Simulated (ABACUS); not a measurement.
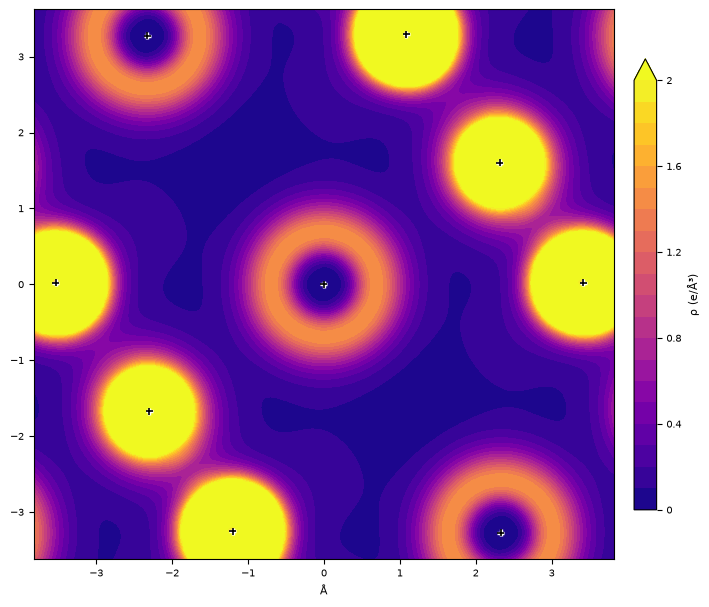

The valence charge density (pseudo) on a plane through atoms (crosses mark nuclei in the plane).

Computed with ABACUS 3.10.1, Kohn-Sham DFT of a periodic cell, PBEsol, PseudoDojo NC SR 0.4.1 PBEsol standard.

Candidates:
A. Ta, a = 4.22 Å, b = 4.22 Å, c = 4.22 Å, α = 90.00°, β = 90.00°, γ = 90.00°. Space group Fm-3m; computed pressure about −5 GPa in this cell.
B. BaTiO3, a = 3.99 Å, b = 5.67 Å, c = 5.69 Å, α = 90.00°, β = 90.00°, γ = 90.00°. Space group Amm2; computed pressure about −4 GPa in this cell.

Which system is this?

Candidate B: BaTiO3 on the (111) plane of the conventional cell, which holds Ba, Ti and O. Ti–O (1.93 Å): the density is about 0.72 e/Å³ at the midpoint. Ti–O (2.09 Å): ρ is about 0.51 e/Å³ halfway.

Cost: of two timed runs behind this (PBEsol single point), the shorter needed 2.9 s of wall time and the longer 72 s, on 4 MPI ranks of Intel Xeon Platinum 8259CL (Skylake/Cascade Lake) or Intel Xeon Platinum 8488C (Sapphire Rapids). Shared hosts.
